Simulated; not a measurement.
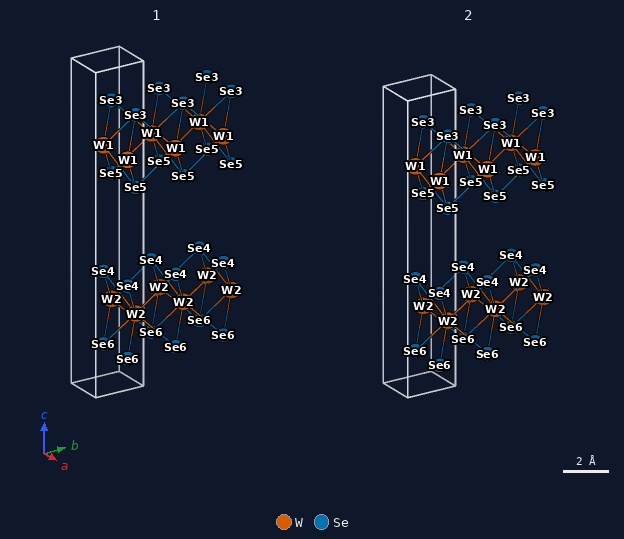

Two geometries of solid WSe₂ (set up in P6_3/mmc), drawn at one scale. One is the start of a relaxation, the other its converged end. A ball-and-stick model of the cell of the calculation, repeated 2 × 3 × 1 with one cell outlined, seen slightly off an axis.

All numbers below come from DFT PBE, scalar-relativistic, plane waves, PAW. Settings: plane-wave cutoff 420 eV; k-point mesh 12 × 12 × 2; occupations gaussian; smearing width 0.02 eV; no spin polarisation; cell and atoms relaxed; force threshold 0.005 eV/Å; at most 80 steps.

Which one is relaxed?

Structure 1 is the relaxed one. Over 7 accepted moves (8 points after the start) the energy falls by 4.8 meV per atom. Largest force component: 0.26 eV/Å at the start, 0.0012 eV/Å at the end. Pressure: 1.61 GPa at the start and 0.01 GPa at the end. At 1 point the geometry stayed and the basis and grid were re-selected for the new cell (energy shift of 0.4 meV per atom at most each time). The largest moves relative to the cell, 0.14 Å, are those of Se3, Se4, Se5 and Se6. Se6 goes along +c. W stays in place. The drawn cell changes as follows: a = b 3.320 → 3.321 Å (0.0 %), c 13.737 → 15.044 Å (+9.5 %); the volume changes by +9.6 %. Among the contacts that change: W1–Se3 2.537 → 2.548 Å. The space group stays P6_3/mmc (No. 194). Cost: 21 s on 4 threads of Intel(R) Xeon(R) 6975P-C (Granite Rapids), on a shared host, peak memory 0.7 GiB.

Limits of the set-up: layers or molecules are held without a dispersion correction, so any spacing between them is unreliable.
